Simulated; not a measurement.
Here is a crystal structure:

```xyz
4
Lattice="4.2224 0.0000 0.0000 0.0000 4.2224 0.0000 0.0000 0.0000 4.2224" Properties=species:S:1:pos:R:3 pbc="T T T"
Ti    0.0000    0.0000    0.0000
Ti    0.0000    2.1112    2.1112
Ti    2.1112    0.0000    2.1112
Ti    2.1112    2.1112    0.0000
```

Q: What crystal do these data define?

A: The element is titanium. The atoms follow space group Fm-3m (No. 225); the Bravais lattice is face-centred cubic. It adopts the structure known as face-centred cubic (Cu type). The cell holds four atoms. Ti is linked to twelve Ti in a cuboctahedral arrangement at 2.99 Å. The bonds build a three-dimensional framework.

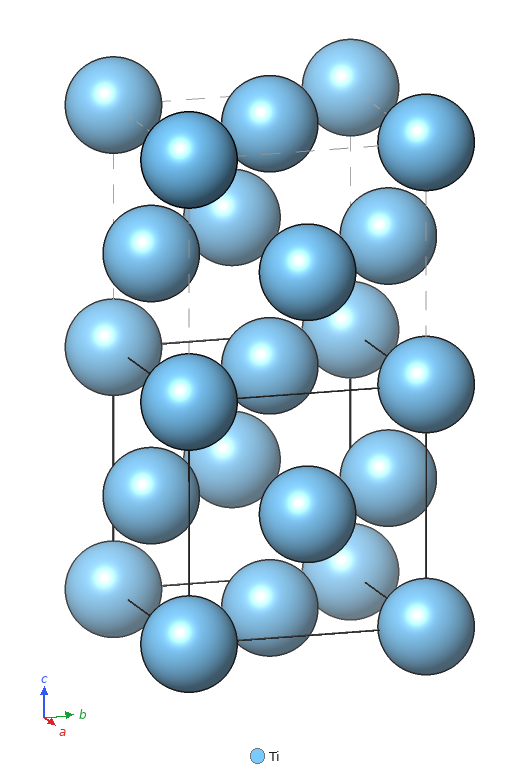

An orthographic spheres-only view of the structure, slightly off an axis. The solid frame is a single conventional unit cell within a 1×1×2 block. Colours: titanium blue.

Starting structure: a structure as deposited in the Crystallography Open Database. The cell was then strained or its atoms displaced on purpose. A calculation with the program used it as input.

At this level of theory the run's own cell isn't at rest (stretched, at -8 GPa), so its distances can differ from those at equilibrium, the more so the softer the solid.

Cost: the r2SCAN single point behind this took 6.7 s on one thread of Arm Neoverse V1, with a peak memory of 0.39 GiB. The command was `dft run input.yaml --threads 1 --pin off --max-ram 2560MiB --backend cpu --events-out ev --progress --plain --runs-dir out`. The host was shared, and the program was a development build.
